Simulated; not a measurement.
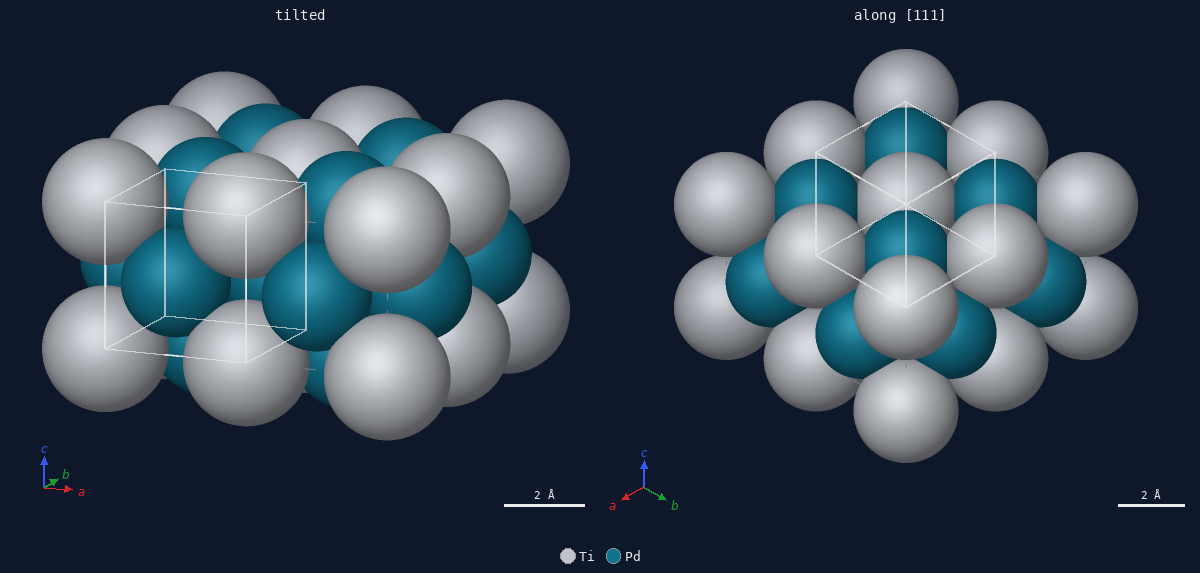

Structure drawing (space-filling), viewed slightly off an axis and along [111]. Shown are 2×2×1 repeats of the unit cell, one of them outlined in solid lines. Cell: a = 3.858 Å, b = 3.858 Å, c = 3.820 Å, α = 90.00°, β = 90.00°, γ = 90.00°.

Summary of the structure:

The stoichiometry is TiPd3. Strictly the space group is P4/mmm (No. 123, within 0.01 Å). It is a distorted form of a primitive cubic structure, space group Pm-3m (No. 221) within 0.25 Å: Cu₃Au (L1₂) type. In the cell are 1 Ti, 3 Pd, which makes 1 formula unit. The neighbours of Ti are twelve Pd in a cuboctahedral arrangement at about 2.7 Å. The neighbours of Pd are eight Pd and four Ti in a cuboctahedral arrangement (about 2.7 Å to Pd, 2.7 Å to Ti).

Origin of the cell: a structure as deposited in the Crystallography Open Database. The cell was then strained or its atoms displaced on purpose. It went into a calculation with the program.

Run time: the run behind this (4 atoms in its input) needed 17 s of wall time on one thread of Intel Xeon Platinum 8175M (Skylake/Cascade Lake), with a peak memory of 0.55 GiB. The host was shared, so the time is rough. The program was a development build.
